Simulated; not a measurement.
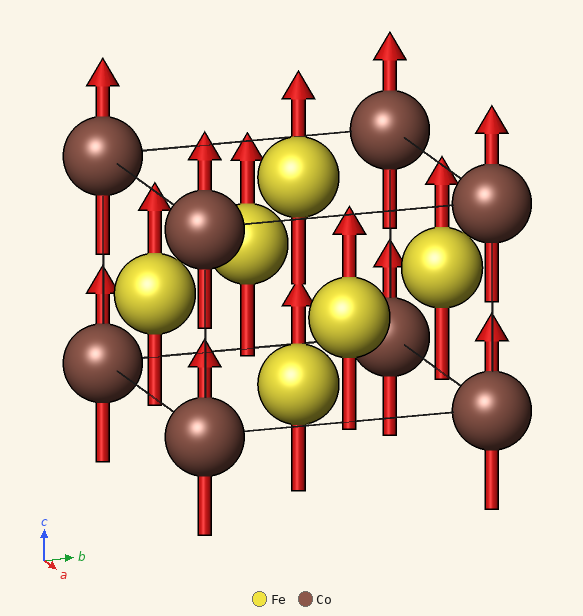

An orthographic spheres-only view of the structure, slightly off an axis. The simulation cell is drawn as a box. Arrows are the site magnetic moments above 0.25 μB; longer means larger, and red and blue are up and down (without spin-orbit coupling the axis itself is arbitrary).

This is the state reached for Fe$_{3}$Co. Theory: DFT PBEsol, scalar-relativistic, plane waves, PAW. Numerical settings: plane-wave cutoff 420 eV, k-point mesh 8×8×12, Gaussian smearing of 0.15 eV, collinear spins.

Name the magnetic order and give the moments.

Ferromagnetic (within this cell). Site moments: 3 Fe +2.2 to +2.5 μB and 1 Co +1.8 μB. The net spin moment of the whole cell is 9.0 μB.

The initial geometry was a structure listed in the Materials Project. The cell was then strained or its atoms displaced on purpose. A calculation with the program used it as input.

Timing: the PBEsol single point behind this (4 atoms in its input) needed 58 s on 2 threads of AMD EPYC 9R45 (Zen 5), with a peak memory of 1.5 GiB. The host was shared, and the program was a development build.
